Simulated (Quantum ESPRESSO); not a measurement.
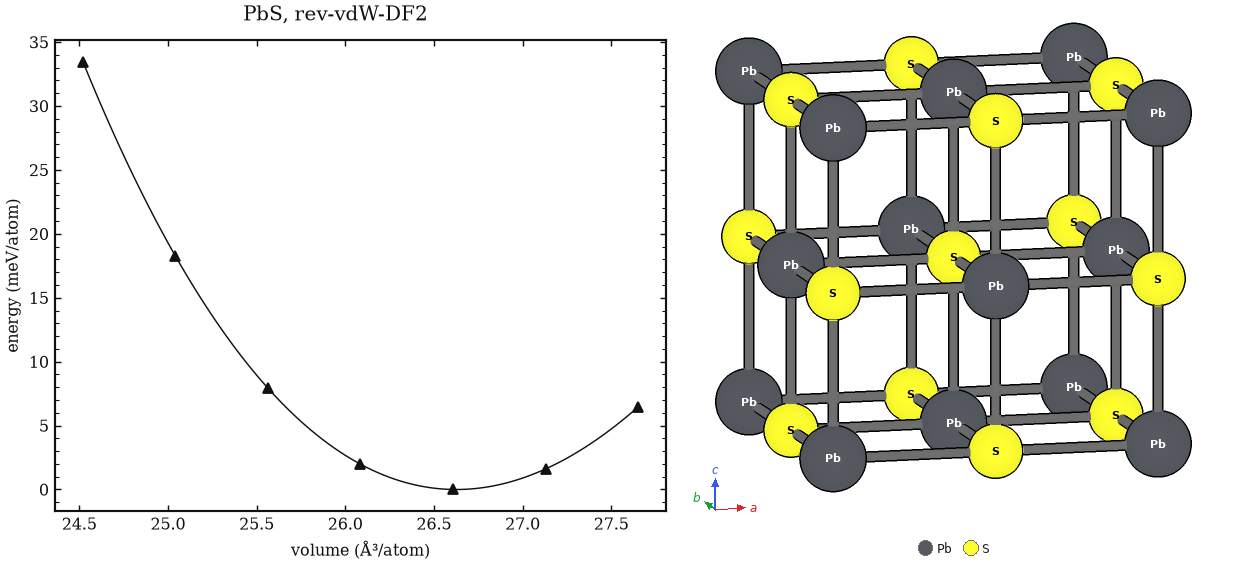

The figure shows the energy against volume for PbS, space group Fm-3m (No. 225). The conventional cell is drawn beside the plot.

The given structure:
```cif
data_structure
_symmetry_space_group_name_H-M 'P 1'
_symmetry_Int_Tables_number 1
_cell_length_a 4.1942
_cell_length_b 4.1942
_cell_length_c 4.1942
_cell_angle_alpha 60.000
_cell_angle_beta 60.000
_cell_angle_gamma 60.000
_cell_volume 52.17
loop_
_atom_site_label
_atom_site_type_symbol
_atom_site_fract_x
_atom_site_fract_y
_atom_site_fract_z
_atom_site_occupancy
Pb1 Pb 0.00000 0.00000 0.00000 1
S1 S 0.50000 0.50000 0.50000 1
```

Method: plane-wave DFT, no spin polarisation; energies at scaled volumes of the given cell, shape and fractions fixed, counted from the fit's minimum, third-order Birch-Murnaghan fit (Quantum ESPRESSO 7.5). Level: rev-vdW-DF2.

- k mesh: 8×8×8
- occupations: Fermi–Dirac
- smearing width: 0.05 eV
- potentials: PseudoDojo 0.4.1 SR PBE standard
- wave cutoff: 761.9 eV
- density cutoff: 3048 eV

This calculation gives: equilibrium volume 26.63 Å³/atom and bulk modulus 55.9 GPa.

Now Pb is replaced by Hg on all its sites, which gives HgS in the same structure. The second calculation uses wave cutoff 897.976 eV. How do these quantities change?

The equilibrium volume falls from 26.63 to 21.07 Å³/atom (−21 %) and the bulk modulus rises from 55.9 to 72.8 GPa (+30 %).

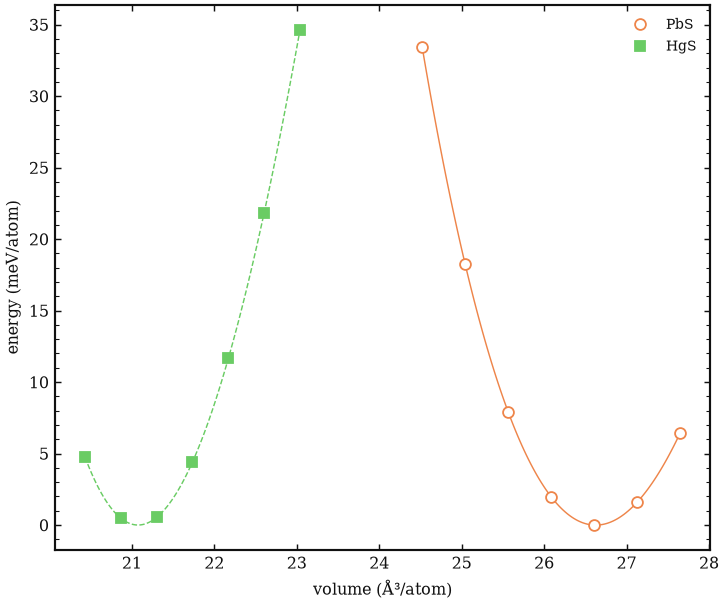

The two results together.

For both, limits of the calculation: potentials made for another functional; spin-orbit coupling left out, heavy elements.

V0 and the bulk modulus come from third-order Birch–Murnaghan fits.

Run times: of two timed runs behind this (rev-vdW-DF2 equation of state; inputs of 2 atoms), the shorter took 8.9 min of wall time and the longer 13 min, on one thread of Arm Neoverse V2 or Intel Xeon Platinum 8259CL (Skylake/Cascade Lake). Launch command: `OMP_NUM_THREADS=1 pw.x -in pw.in > pw.out`. The hosts were shared, so the times are rough.
